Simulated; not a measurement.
# Ta: geometry relaxation (part 2 of 3)

Ta (slab, 16 atoms in the cell); DFT PBE, scalar-relativistic, plane waves, PAW, no spin polarisation; cutoff 420 eV, 3×3×1 k-mesh, Gaussian smearing of 0.1 eV. The structure derives from an entry of the Crystallography Open Database. The input holds or restrains some coordinates. It belongs to a series of runs on one base structure; here: clean slab, lower planes held.

Geometry of the input (Å; fractional positions):
```
5.9723  0.0000  0.0000
0.0000  5.9723  0.0000
0.0000  0.0000  22.3345
Ta 0.2500  0.2500  0.3582
Ta 0.2500  0.7500  0.3582
Ta 0.7500  0.2500  0.3582
Ta 0.7500  0.7500  0.3582
Ta 0.5000  0.5000  0.4527
Ta 0.5000  0.0000  0.4527
Ta 0.0000  0.5000  0.4527
Ta 0.0000  0.0000  0.4527
Ta 0.7500  0.7500  0.5473
Ta 0.7500  0.2500  0.5473
Ta 0.2500  0.7500  0.5473
Ta 0.2500  0.2500  0.5473
Ta 0.0000  0.0000  0.6418
Ta 0.0000  0.5000  0.6418
Ta 0.5000  0.0000  0.6418
Ta 0.5000  0.5000  0.6418
```

The program's output, continued
```
SCF iter   1: F=—  HF=-158901.679752 eV  |F-HF|=—  |Δ(HF+E_count)|=         —  Δρ=2.10e-3  dr2=3.52e-1  ethr=9.67e-4  p=0.016 e·Å  D=3.58e-3 V/Å  ΔV_dip=-0.08 eV  dr2_dipole=7.63e-2  V_vac-E_F(+/−)=4.50/4.58 eV  ⟨swp⟩=2.7  Hψ=585  notcnv=0  defer=18
efield: sawtooth ramp at fractional position 0.9800 (handed on by an earlier solve), width 0.0400; the density the first Hamiltonian is built on has a dipole p = 0.016 e·Å; the dipole correction subtracts the counter field D = 3.58e-3 V/Å, which shifts the + side's vacuum level by -0.08 eV against the − side's; the planar-averaged density in the ramp window peaks in size at 4.5e-6 e/Å³
preconditioner: auto → LDOS  [insulator: Δε(μ)=0.113 eV  Ē_g=3.229 eV  σ=0.100 eV  W_gap=0.52  n_scr=130 (ndim 8)  ℏωp=11.8 eV  f_vac=0.522  D(μ)=13.07/eV (n_scr^D=76)  ε∞_Penn≈14.3  β→1.0]
SCF iter   2: F=—  HF=-158901.671235 eV  |F-HF|=—  |Δ(HF+E_count)|=   8.52e-3  Δρ=7.54e-4  dr2=4.64e-2  ethr=1.69e-4  p=0.017 e·Å  D=3.79e-3 V/Å  ΔV_dip=-0.08 eV  dr2_dipole=4.89e-4  V_vac-E_F(+/−)=4.52/4.61 eV  ⟨swp⟩=1.3  Hψ=433  notcnv=0  defer=17
SCF iter   3: F=—  HF=-158901.669247 eV  |F-HF|=—  |Δ(HF+E_count)|=   1.99e-3  Δρ=2.62e-4  dr2=7.88e-3  ethr=2.23e-5  p=0.018 e·Å  D=4.05e-3 V/Å  ΔV_dip=-0.09 eV  dr2_dipole=6.71e-5  V_vac-E_F(+/−)=4.47/4.56 eV  ⟨swp⟩=2.3  Hψ=473  notcnv=0  defer=17
SCF iter   4: F=—  HF=-158901.668921 eV  |F-HF|=—  |Δ(HF+E_count)|=   3.26e-4  Δρ=5.76e-5  dr2=1.16e-4  ethr=3.79e-6  p=0.017 e·Å  D=3.96e-3 V/Å  ΔV_dip=-0.09 eV  dr2_dipole=3.50e-5  V_vac-E_F(+/−)=4.49/4.58 eV  ⟨swp⟩=2.0  Hψ=471  notcnv=0  defer=17
SCF iter   5: F=—  HF=-158901.668329 eV  |F-HF|=—  |Δ(HF+E_count)|=   5.92e-4  Δρ=2.45e-5  dr2=3.12e-5  ethr=5.59e-8  p=0.017 e·Å  D=3.87e-3 V/Å  ΔV_dip=-0.09 eV  dr2_dipole=1.25e-6  V_vac-E_F(+/−)=4.49/4.58 eV  ⟨swp⟩=3.0  Hψ=562  notcnv=0  defer=17
SCF iter   6: F=-158901.668327 eV  HF=-158901.668329 eV  |F-HF|=1.85e-6  |Δ(HF+E_count)|=   3.71e-7  Δρ=7.53e-6  dr2=2.54e-6  ethr=1.31e-9  p=0.017 e·Å  D=3.87e-3 V/Å  ΔV_dip=-0.09 eV  dr2_dipole=1.23e-7  V_vac-E_F(+/−)=4.49/4.58 eV  ⟨swp⟩=20.7  Hψ=3788  notcnv=0
SCF 4 converged in 6 iterations: F = -158901.668327 eV  dr2 = 2.54e-6
relax step   4: F+E_penalty+E_count = -158901.66832728 eV  Δ(F+E_penalty+E_count) = -6.579e-3 eV  max|allowed force component| = 3.548e-2 eV/Å  Δτ_max = 0.0343 Å  (6 SCF iters, dr2 threshold 2.73e-6 eV, accepted)
SCF iter   1: F=—  HF=-158901.671095 eV  |F-HF|=—  |Δ(HF+E_count)|=         —  Δρ=7.00e-4  dr2=3.67e-2  ethr=1.79e-4  p=0.017 e·Å  D=3.87e-3 V/Å  ΔV_dip=-0.09 eV  dr2_dipole=7.73e-3  V_vac-E_F(+/−)=4.49/4.58 eV  ⟨swp⟩=2.0  Hψ=531  notcnv=0  defer=7
efield: sawtooth ramp at fractional position 0.9800 (handed on by an earlier solve), width 0.0400; the density the first Hamiltonian is built on has a dipole p = 0.017 e·Å; the dipole correction subtracts the counter field D = 3.87e-3 V/Å, which shifts the + side's vacuum level by -0.09 eV against the − side's; the planar-averaged density in the ramp window peaks in size at 5.5e-6 e/Å³
preconditioner: auto → LDOS  [insulator: Δε(μ)=0.145 eV  Ē_g=3.238 eV  σ=0.100 eV  W_gap=0.65  n_scr=130 (ndim 8)  ℏωp=11.8 eV  f_vac=0.522  D(μ)=13.59/eV (n_scr^D=84)  ε∞_Penn≈14.2  β→1.0]
SCF iter   2: F=—  HF=-158901.670390 eV  |F-HF|=—  |Δ(HF+E_count)|=   7.05e-4  Δρ=2.98e-4  dr2=7.79e-3  ethr=1.77e-5  p=0.020 e·Å  D=4.59e-3 V/Å  ΔV_dip=-0.10 eV  dr2_dipole=4.72e-4  V_vac-E_F(+/−)=4.47/4.57 eV  ⟨swp⟩=1.7  Hψ=438  notcnv=0  defer=7
SCF iter   3: F=—  HF=-158901.670033 eV  |F-HF|=—  |Δ(HF+E_count)|=   3.57e-4  Δρ=1.09e-4  dr2=1.11e-3  ethr=3.75e-6  p=0.016 e·Å  D=3.65e-3 V/Å  ΔV_dip=-0.08 eV  dr2_dipole=1.04e-4  V_vac-E_F(+/−)=4.50/4.58 eV  ⟨swp⟩=2.3  Hψ=476  notcnv=0  defer=7
SCF iter   4: F=—  HF=-158901.669990 eV  |F-HF|=—  |Δ(HF+E_count)|=   4.23e-5  Δρ=2.28e-5  dr2=1.86e-5  ethr=5.32e-7  p=0.017 e·Å  D=3.95e-3 V/Å  ΔV_dip=-0.09 eV  dr2_dipole=2.32e-6  V_vac-E_F(+/−)=4.49/4.58 eV  ⟨swp⟩=2.0  Hψ=470  notcnv=0  defer=7
SCF iter   5: F=—  HF=-158901.669372 eV  |F-HF|=—  |Δ(HF+E_count)|=   6.18e-4  Δρ=9.48e-6  dr2=3.95e-6  ethr=8.93e-9  p=0.017 e·Å  D=3.93e-3 V/Å  ΔV_dip=-0.09 eV  dr2_dipole=7.20e-7  V_vac-E_F(+/−)=4.49/4.58 eV  ⟨swp⟩=3.0  Hψ=534  notcnv=0  defer=7
SCF iter   6: F=—  HF=-158901.669372 eV  |F-HF|=—  |Δ(HF+E_count)|=   2.57e-7  Δρ=3.00e-6  dr2=3.30e-7  ethr=1.90e-9  p=0.017 e·Å  D=3.95e-3 V/Å  ΔV_dip=-0.09 eV  dr2_dipole=1.82e-8  V_vac-E_F(+/−)=4.49/4.58 eV  ⟨swp⟩=2.0  Hψ=477  notcnv=0  defer=7
SCF iter   7: F=-158901.669372 eV  HF=-158901.669372 eV  |F-HF|=1.22e-8  |Δ(HF+E_count)|=   9.97e-8  Δρ=7.29e-7  dr2=2.49e-8  ethr=4.81e-11  p=0.017 e·Å  D=3.95e-3 V/Å  ΔV_dip=-0.09 eV  dr2_dipole=5.22e-10  V_vac-E_F(+/−)=4.49/4.58 eV  ⟨swp⟩=19.3  Hψ=3210  notcnv=0
SCF 5 converged in 7 iterations: F = -158901.669372 eV  dr2 = 2.49e-8
relax step   5: F+E_penalty+E_count = -158901.66937228 eV  Δ(F+E_penalty+E_count) = -1.045e-3 eV  max|allowed force component| = 3.236e-3 eV/Å  Δτ_max = 0.0105 Å  (7 SCF iters, accepted)
```

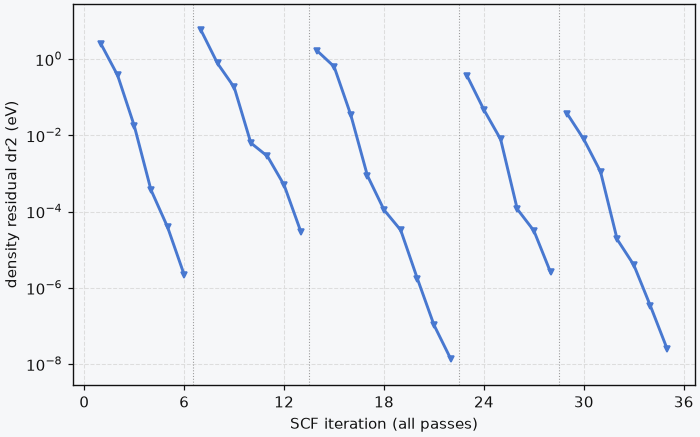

*Convergence of the self-consistent field: density residual dr2 against the SCF iteration. The dotted lines part the SCF passes of the relaxation: geometry steps, rejected trials and re-solves on a re-selected basis.*

The 5 passes take 6 to 9 iterations each, 35 in all.

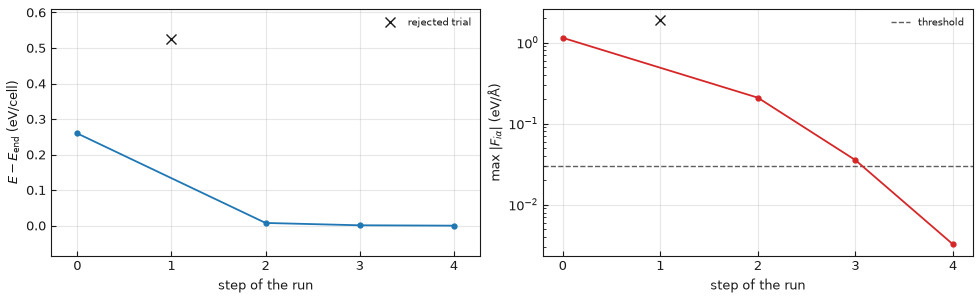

*Progress of the restrained relaxation, step by step (the first geometry is step 0 here and step 1 in the log).*

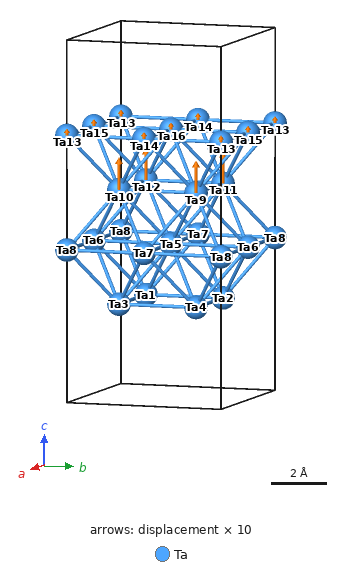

*The starting structure with the displacements as orange arrows, magnified 10 times (ball-and-stick view of the cell of the calculation, with the vacuum cut short, seen slightly off an axis).*

The largest moves, 0.12 Å, are those of Ta9, Ta10, Ta11 and Ta12. The cell doesn't change. Distances before and after: Ta5–Ta10 2.986 → 3.072 Å, Ta10–Ta13 2.986 → 2.920 Å. The energy falls by 0.260 eV per cell of the calculation in 4 geometry steps. The largest force component left free by the constraints goes from 1.1 to 0.0032 eV/Å. The line search rejected the trial step at point 1 (counted from 0) and went back. (Atoms are counted from 1 in the order of the input.)

```
WARN: The output density's exchange-correlation potential varies sharply where the density is thin. Do not read a vacuum level from v_tot or v_xc, or from such a field of the output density. On a cell that repeats whose density bears no net charge and no dipole along the vacuum's axis use v_es (v_loc + v_h of the components); under efield.dipole_correction with no amplitude use v_es + v_field, which holds any external_charges[].barrier, or the levels of the report's work_function block, which leave it out; under a non-zero efield.amplitude the vacuum is tilted and has no level; on a cell that repeats and bears such a dipole with no correction it is tilted too, and efield.dipole_correction with no amplitude gives each side of its ramp a level where efield: is served; in a cell that repeats whose density bears a net charge (total_charge, or a fill off its count) it is curved and has none; of a slab under crystal.periodic whose density bears no net charge use v_es, which has a level on each side, short of where the two are joined; of another it falls or rises all the way out and has none; of a slab beside external_charges read slab_vacuum_level instead, which it has where they leave it neutral. The grid or the basis barely resolves most such structure, and the values can differ between equally converged runs; as a rule a tighter scf.convergence.dr2_threshold does not remove it. Where the density itself ripples (under the LDA too) a higher basis.ecutwfc lessens it. The files hold the spikes' plane waves up to the density's cutoff. Files: v_tot_of_output_density and the like, and their columns of v_z.tsv (output.write_potential); v_xc_of_output_density and the like, and their columns of v_comp_z.tsv (output.write_potential_components). Measured: with its Gaussian average of σ = 0.25 Å subtracted twice, the exchange-correlation potential is over 0.1 eV at 80 of the grid points where the equally averaged density (valence and model cores) is under 1e-3 e/Å³, and 0.171 eV at the most among them, at an averaged density of 3.6e-8 e/Å³. The input density's (outcome.potential() and, of a run that writes arrays, v_tot and v_xc) is over 0.1 eV, so measured, at 4 points of its own thin density, 0.107 eV at the most. See output.write_potential in the manual, Limitations
SCF converged after 7 iterations
Free energy (F): -158901.669372 eV
Harris-Foulkes:  -158901.669372 eV  (|F-HF|=1.22e-8)
Internal energy: -158901.600768 eV  (E = F + TS)
E sigma→0 (E₀):  -158901.635070 eV
Entropy (-TS):   -0.068604 eV (-4.288 meV/atom)
Fermi energy:    4.297473 eV
Dipole field:    D = 0.003968 V/Å  (p = 0.017469 e·Å, saw-weighted, corrected)
Work function:   Φ+ = 4.4880 eV   Φ− = 4.5766 eV
Levels:          The Fermi level and band energies are counted from a zero that moves with the ramp; work functions are not
--- Per-component energies (eV) ---
  E_band       = -4780.471318
  E_kinetic    = 5797.439137
  E_local      = -168788.254022  (includes V_loc(G=0)·N_el)
  E_nonlocal   = 224.955167
  E_hartree    = 81503.056638
  E_xc         = -3467.336239
  E_vxc        = -3227.064701  (∫ρ·V_xc dr)
  E_paw        = -134336.472956  (= ΣΔE_a)
  E_vpaw       = -1793.689963  (= ΣTr[D̂ρ^β])
  E_aug_tail   = 0.002479  (compensation charges beyond the density's cutoff)
  E_efield     = 0.000035  (sawtooth field / dipole correction)
  E_vefield    = -0.029708  (∫n·V_field dr)
  E_ewald      = 60165.008994
  E_smearing   = -0.068604  (= −TS)
  E_closure    = 0.000000  (closes the sum)
  Σ components = -158901.669372   (vs F -158901.669372, Δ=0.00e0)
--- Forces (eV/Å), atoms counted from 1 ---
  atom   1  Ta    -0.00000000     0.00000000     0.68652864
  atom   2  Ta    -0.00000000     0.00000000     0.68652864
  atom   3  Ta    -0.00000000    -0.00000000     0.68652864
  atom   4  Ta    -0.00000000     0.00000000     0.68652864
  atom   5  Ta     0.00000000     0.00000000    -0.68054416
  atom   6  Ta    -0.00000000     0.00000000    -0.68054416
  atom   7  Ta     0.00000000     0.00000000    -0.68054416
  atom   8  Ta     0.00000000     0.00000000    -0.68054416
  atom   9  Ta     0.00000000     0.00000000    -0.00323591
  atom  10  Ta     0.00000000     0.00000000    -0.00323591
  atom  11  Ta    -0.00000000     0.00000000    -0.00323591
  atom  12  Ta    -0.00000000     0.00000000    -0.00323591
  atom  13  Ta    -0.00000000    -0.00000000    -0.00275655
  atom  14  Ta    -0.00000000     0.00000000    -0.00275655
  atom  15  Ta    -0.00000000     0.00000000    -0.00275655
  atom  16  Ta    -0.00000000     0.00000000    -0.00275655
  max |Σ_I F_I| component: 3.19e-5 eV/Å
--- Band table (eV) ---
  k-point 0: bands = ["-63.8668", "-63.8652", "-63.8353", "-63.8353", "-63.8322", "-63.8322", "-63.8072", "-63.8037", "-63.5871", "-63.5552", "-63.5552", "-63.5267", "-63.5161", "-63.4971", "-63.4971", "-63.4684", "-30.6979", "-30.6979", "-30.6593", "-30.6593", "-30.6308", "-30.6308", "-30.6066", "-30.5858", "-30.5858", "-30.5715", "-30.5715", "-30.5586", "-30.5586", "-30.5244", "-30.3180", "-30.3125", "-30.2614", "-30.2614", "-30.1843", "-30.1843", "-30.1449", "-30.1449", "-30.1075", "-30.1075", "-30.0928", "-30.0827", "-30.0827", "-30.0745", "-30.0745", "-30.0188", "-30.0188", "-30.0002", "-30.0002", "-29.9873", "-29.9443", "-29.8945", "-29.8945", "-29.8540", "-29.8540", "-29.8103", "-29.8103", "-29.7830", "-29.7568", "-29.7568", "-29.7167", "-29.7167", "-29.6857", "-29.6857", "-3.4066", "-2.0824", "-0.4888", "-0.1320", "-0.1320", "-0.1247", "-0.0939", "-0.0939", "0.2247", "0.2379", "0.7120", "0.7120", "0.7990", "0.7990", "1.0125", "1.1185", "1.1797", "1.2121", "1.2121", "1.6097", "2.2705", "2.2705", "2.9703", "3.1022", "3.1022", "3.1460", "3.1460", "3.4785", "3.4785", "3.5184", "3.5184", "3.5823", "3.9333", "4.0020", "4.0020", "4.0118", "4.0118", "4.0546", "4.3504", "4.3504", "4.5105", "4.5105", "4.5545", "4.5545", "4.6669", "4.6669", "4.6698", "4.6698", "4.8869", "4.8869", "5.4029", "5.4029", "5.4418", "5.4418", "5.6043", "5.7010", "5.7457", "5.7457", "6.3591", "6.3894", "6.8807"]
```

Time and hardware: a run of the PBE relaxation behind this (16 atoms in its input) took 22 s of wall time on 4 threads of Intel Xeon 6975P-C (Granite Rapids), with a peak memory of 1.5 GiB. Launch command: `dft run input.yaml --threads 4 --pin off --max-ram 10240MiB --backend cpu --events-out ev --progress --plain --runs-dir out`. The host was shared, and the program was a development build.
